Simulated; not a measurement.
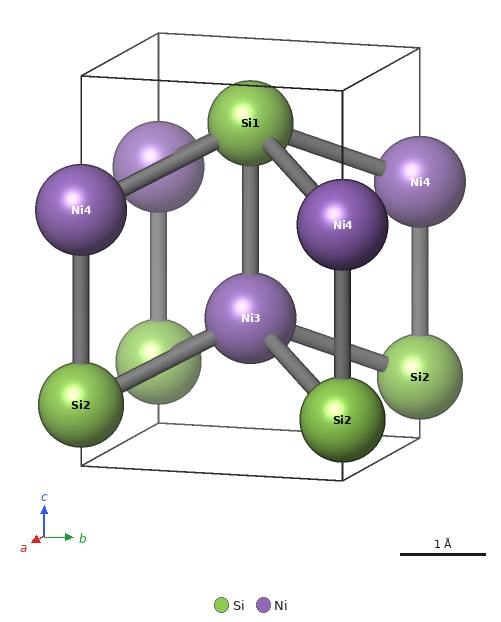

*The input geometry (ball-and-stick view of the cell of the calculation, seen slightly off an axis; atoms are numbered from 1 in the order of the input).*

Near neighbours in the crystal (not all of them lie inside the picture): Si has 6 Ni at 2.33 to 2.37 Å; Ni has 6 Si at 2.33 to 2.37 Å.

# Single-point calculation of NiSi

- system: NiSi (Pmmn, 4 atoms in the cell)
- method: DFT, PBEsol, plane waves, PAW, no spin polarisation

The structure derives from an entry of the Crystallography Open Database. Figures and captions count atoms from 1; the log counts them from 0 in places.

**Input file**
```yaml
crystal:
  lattice:
    - [2.9926026856, 0.0, 0.0]
    - [0.0, 3.2364348584, 0.0]
    - [0.0, 0.0, 4.672777893]
  atoms:
    - { symbol: Si, position: [0.5, 0.5, 0.8425924104] }
    - { symbol: Si, position: [0.0, 0.0, 0.1574075896] }
    - { symbol: Ni, position: [0.5, 0.5, 0.3432845441] }
    - { symbol: Ni, position: [0.0, 0.0, 0.6567154559] }
basis:
  ecutwfc: 420
kpoints:
  mp_grid: { grid: [14, 12, 10] }
hamiltonian:
  xc: pbesol
scf:
  occupations: { method: gaussian, width: 0.1 }
  convergence: { dr2_threshold: 1.0e-08 }
output:
  forces: true
  eigenvalues: true
  stress: true
```

Launch command:
```bash
dft run input.yaml --threads 4 --pin off --max-ram 9216MiB --backend cpu --events-out ev --progress --plain --runs-dir out
```

**Log**
```
Warning: output.stress: scf.convergence.dr2_threshold = 1e-8 eV is looser than the 4e-10 eV advised for a printed stress (1e-10 eV for each atom of the cell: 4). What an SCF threshold leaves in a stress goes as its square root, and in the free energy as the threshold itself, and one threshold admits the most on a small cell: of the crystals measured, under no hybrid functional and no lock of the moments, on runs that ended without the residual-converged pass, on stresses that held no estimate of that error, the worst erred by over 100 MPa in a component at 1e-7 eV an atom and by under 5 at 1e-10. Set scf.convergence.dr2_threshold to 4e-10 eV or tighter. The threshold is an SCF's pass mark: one that does not reach it within its budget of iterations ends unconverged, or closes short of it on a stop that the run arms, and scf.convergence.dr2_threshold's page says what that costs each kind of run
Engine: dft, x86_64-unknown-linux-gnu
Pseudopotentials: kind: paw
Pseudopotential: Si, paw, valence charge 4, recommended cutoff 420 eV (normal), Si.paw
Pseudopotential: Ni, paw, valence charge 18, recommended cutoff 420 eV (normal), Ni.paw
Functional definition: PBEsol
  exchange = pbesol_x
  correlation = pbesol_c
Crystal: 4 atoms, lattice volume = 45.258 Å³
Basis set: ecut = 420 eV, 895 PW (Γ), exchange–correlation on 48×48×64 points (8 copies of the dense FFT grid, shifted against one another)
Bands: 27, of which v1, the nominal top of the filled ones, is band 22 counted from 1 (21 counted from 0)
Symmetry: 8 space group operations
Space group: Pmmn (ITA 59), of the structure as read, at distance tolerance 3.6e-5 Å
k-points: 336 of 1680
Non-local potential: Si, projectors of the file, l = 0: 2, l = 1: 2, l = 2: 2
Non-local potential: Ni, projectors of the file, l = 0: 3, l = 1: 2, l = 2: 3, l = 3: 1
PAW form: soft (Blöchl's): semilocal exchange-correlation on the pseudo side does not see the compensation charge
PAW frozen core: Si, regenerated for the run's functional, and the local potential with it (the file was generated under x = pbe(κ = 0.804, μ = 0.2195149727645171), c = pbe(β = 0.06672455060314922))
PAW frozen core: Ni, regenerated for the run's functional, and the local potential with it (the file was generated under x = pbe(κ = 0.804, μ = 0.2195149727645171), c = pbe(β = 0.06672455060314922))
PAW one-centre angular grid: Si, 110 points (default); XC on 64 Gauss nodes
PAW one-centre angular grid: Ni, 590 points (default); XC on 64 Gauss nodes
Initial density: superposition of atomic densities (neutral atoms: chi_scale 0, normalization atom), corrected by the library's trained network
Initial wavefunctions: pseudopotential atomic-orbital guess
Functional: x = pbesol(κ = 0.804, μ = 0.12345679012345678), c = pbesol(β = 0.046)
SCF iter   1: F=—  HF=-12855.125622 eV  |F-HF|=—  |Δ(HF+E_count)|=         —  Δρ=1.53e-2  dr2=5.45e-2  ethr=1.77e-3  ⟨swp⟩=5.2  Hψ=38154  notcnv=0
preconditioner: auto → Kerker (q_TF=auto, 2.716 Å⁻¹)  [metal: Δε(μ)=0.008 eV  Ē_g=7.590 eV  σ=0.100 eV  W_gap=0.04  n_scr=16 (ndim 8)  ℏωp=29.2 eV  f_vac=0.000  D(μ)=1.21/eV (n_scr^D=6)]
SCF iter   2: F=—  HF=-12855.116168 eV  |F-HF|=—  |Δ(HF+E_count)|=   9.45e-3  Δρ=3.62e-3  dr2=4.08e-3  ethr=1.24e-4  ⟨swp⟩=2.9  Hψ=19694  notcnv=0  defer=182
SCF iter   3: F=—  HF=-12855.115330 eV  |F-HF|=—  |Δ(HF+E_count)|=   8.38e-4  Δρ=1.27e-3  dr2=9.06e-4  ethr=9.27e-6  ⟨swp⟩=1.1  Hψ=8966  notcnv=0  defer=183
SCF iter   4: F=—  HF=-12855.115059 eV  |F-HF|=—  |Δ(HF+E_count)|=   2.71e-4  Δρ=3.60e-4  dr2=7.64e-5  ethr=2.06e-6  ⟨swp⟩=2.1  Hψ=12694  notcnv=0  defer=183
SCF iter   5: F=—  HF=-12855.115060 eV  |F-HF|=—  |Δ(HF+E_count)|=   9.44e-7  Δρ=7.66e-5  dr2=4.86e-6  ethr=1.74e-7  ⟨swp⟩=2.5  Hψ=13805  notcnv=0  defer=183
SCF iter   6: F=—  HF=-12855.115059 eV  |F-HF|=—  |Δ(HF+E_count)|=   1.39e-6  Δρ=2.05e-5  dr2=1.63e-7  ethr=1.10e-8  ⟨swp⟩=2.2  Hψ=13205  notcnv=0  defer=183
SCF iter   7: F=—  HF=-12855.115059 eV  |F-HF|=—  |Δ(HF+E_count)|=   3.47e-9  Δρ=6.52e-6  dr2=1.64e-8  ethr=3.70e-10  ⟨swp⟩=2.3  Hψ=14991  notcnv=0  defer=183
SCF iter   8: F=-12855.115059 eV  HF=-12855.115059 eV  |F-HF|=6.40e-10  |Δ(HF+E_count)|=  7.80e-10  Δρ=1.51e-6  dr2=1.09e-9  ethr=2.27e-11  ⟨swp⟩=6.7  Hψ=37736  notcnv=0
SCF 1 converged in 8 iterations: F = -12855.115059 eV  dr2 = 1.09e-9
  greatest PAW one-centre occupation: 1.001 electrons in one spin orbital (limit 2), on the Ni atom at site 3 (counted from 0), in its partial waves of l = 1
```

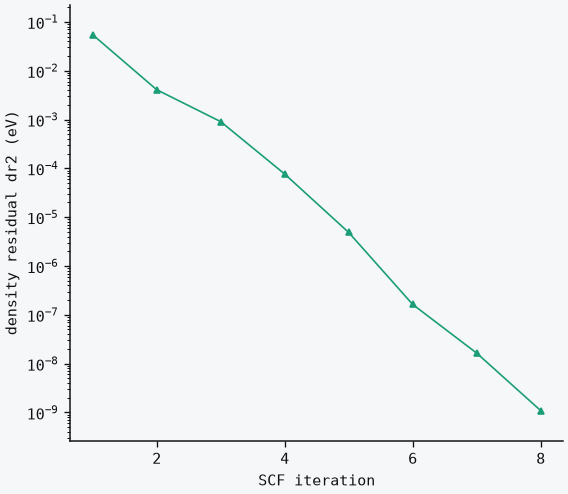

*Convergence of the self-consistent field: density residual dr2 against the SCF iteration.*

The residual falls at every step.

```
SCF converged after 8 iterations
Free energy (F): -12855.115059 eV
Harris-Foulkes:  -12855.115059 eV  (|F-HF|=6.40e-10)
Internal energy: -12855.109334 eV  (E = F + TS)
E sigma→0 (E₀):  -12855.112197 eV
Entropy (-TS):   -0.005725 eV (-1.431 meV/atom)
Fermi energy:    16.161917 eV
--- Per-component energies (eV) ---
  E_band       = -594.765875
  E_kinetic    = 660.045423
  E_local      = -8871.309293  (includes V_loc(G=0)·N_el)
  E_nonlocal   = 1323.248971
  E_hartree    = 3834.644350
  E_xc         = -284.525646
  E_vxc        = -320.537641  (∫ρ·V_xc dr)
  E_paw        = -4189.404246  (= ΣΔE_a)
  E_vpaw       = -1055.499897  (= ΣTr[D̂ρ^β])
  E_aug_tail   = 0.001039  (compensation charges beyond the density's cutoff)
  E_ewald      = -5328.267631
  E_core_change = 0.457699  (= ΣΔE_core)
  E_smearing   = -0.005725  (= −TS)
  E_closure    = -0.000000  (closes the sum)
  Σ components = -12855.115059   (vs F -12855.115059, Δ=0.00e0)
--- Forces (eV/Å), atoms counted from 1 ---
  atom   1  Si     0.00000000     0.00000000     0.00020890
  atom   2  Si     0.00000000     0.00000000    -0.00020890
  atom   3  Ni     0.00000000     0.00000000    -0.00002302
  atom   4  Ni     0.00000000     0.00000000     0.00002302
  max |Σ_I F_I| component: 0.00e0 eV/Å
--- Stress (GPa, compression-positive) ---
       -0.006618       0.000000       0.000000
        0.000000       0.000388       0.000000
        0.000000       0.000000       0.003458
  P = ⅓ Tr σ = -0.0009 GPa (-0.009 kbar)
--- Band table (eV; the first three rows and the last of 336) ---
  k-point 0: bands = ["-87.5590", "-87.5491", "-48.2305", "-48.2012", "-48.1085", "-48.0698", "-48.0337", "-48.0021", "2.0463", "7.8746", "9.4571", "11.8383", "12.4898", "13.0634", "13.2145", "13.3410", "13.4483", "13.4956", "13.7724", "14.1144", "14.1555", "15.0789", "16.9695", "19.2648", "21.3312", "21.6215", "23.1173"]
  k-point 1: bands = ["-87.5590", "-87.5491", "-48.2305", "-48.2013", "-48.1085", "-48.0698", "-48.0337", "-48.0021", "2.1017", "7.4962", "9.7090", "11.8599", "12.4748", "13.0659", "13.2186", "13.3927", "13.4299", "13.4328", "13.7326", "14.1098", "14.3444", "15.2457", "17.0888", "19.2282", "21.2460", "21.3100", "22.8160"]
  k-point 2: bands = ["-87.5590", "-87.5491", "-48.2304", "-48.2015", "-48.1085", "-48.0699", "-48.0336", "-48.0021", "2.2609", "6.7715", "10.0953", "11.9175", "12.4333", "13.0736", "13.2296", "13.3013", "13.3544", "13.4557", "13.6343", "14.0977", "15.0008", "15.6730", "17.4214", "19.1322", "20.4561", "21.2568", "22.1313"]
  k-point 335: bands = ["-87.5530", "-87.5530", "-48.2146", "-48.2146", "-48.1007", "-48.1007", "-48.0243", "-48.0243", "8.7544", "8.7544", "9.3004", "9.3004", "11.1429", "11.1429", "12.3908", "12.3908", "13.2995", "13.2995", "14.1092", "14.1092", "14.5583", "14.5583", "15.7827", "15.7827", "17.1857", "17.1857", "24.3009"]
```

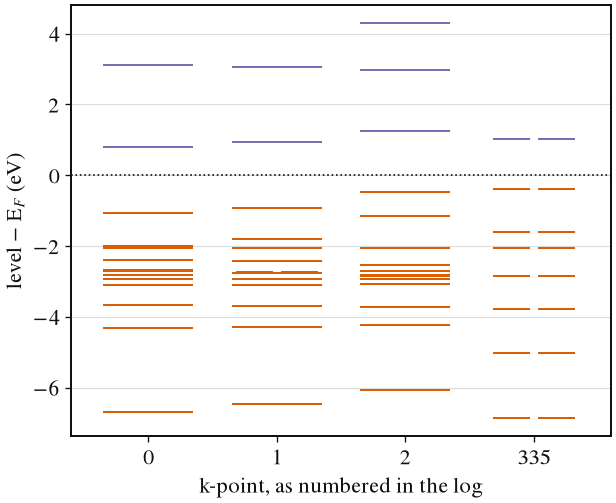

*Kohn–Sham levels near the Fermi level (dotted) at the few k-points that the log prints; levels within 0.02 eV of each other stand side by side.*

The system is metallic on the full mesh.

**Results in brief**

```tsv
quantity	value
outcome	converged
space group (tolerance 0.01 Å)	Pmmn (59)
electrons treated	44
free energy	−12855.1151 eV
Fermi energy	16.162 eV
gap on the k-point mesh	none (metallic)
pressure	0.00 GPa
largest force (length of the vector)	under 0.001 eV/Å
hardware	4 threads of Intel Xeon (Sapphire Rapids), 64 GiB of memory available, shared host
wall time	3.7 s (CPU time 14 s)
peak memory	0.65 GiB
```

**Remarks**

Settings noted for this run: scf.convergence.dr2_threshold set to 1e-08. Warnings of the run: the SCF threshold is looser than advised for the printed stress. The run has no spin polarisation, so a magnetic state may lie lower.
